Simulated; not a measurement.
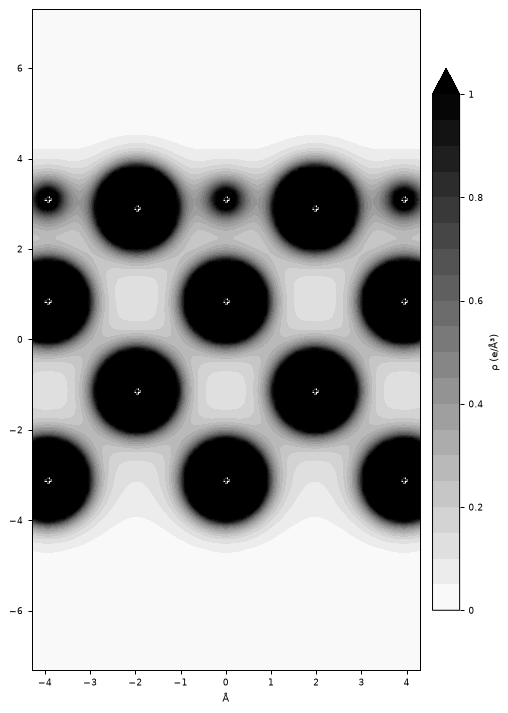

The valence pseudo-density on a plane through atoms (crosses mark nuclei in the plane).

Theory: DFT PBE, scalar-relativistic, plane waves, PAW.

Candidates:
A. WS2 (slab), a = 3.19 Å, b = 3.19 Å, c = 32.30 Å, α = 90.00°, β = 90.00°, γ = 120.00°. 
B. HPd4 (slab), a = 2.79 Å, b = 2.79 Å, c = 24.91 Å, α = 90.00°, β = 90.00°, γ = 90.00°. Computed without spin polarisation.
C. GaP, a = 3.88 Å, b = 3.88 Å, c = 6.39 Å, α = 90.00°, β = 90.00°, γ = 120.00°. Space group P6₃mc; a structure from a database of computed crystals, not necessarily the ambient phase.

Which candidate gave the map?

Candidate B: HPd4 on the (11̄0) plane of the calculation cell, a cut from vacuum to vacuum, which holds Pd and H. Pd–H (1.98 Å): ρ is about 0.72 e/Å³ halfway. Pd–H (2.27 Å): ρ is about 0.4 e/Å³ halfway.

Cost: 3 timed runs behind this (inputs of 3 to 5 atoms) took 25 to 70 s of wall time each, on one thread of AMD EPYC 9R45 (Zen 5) or Arm Neoverse V2. The hosts were shared, and the program was a development build.
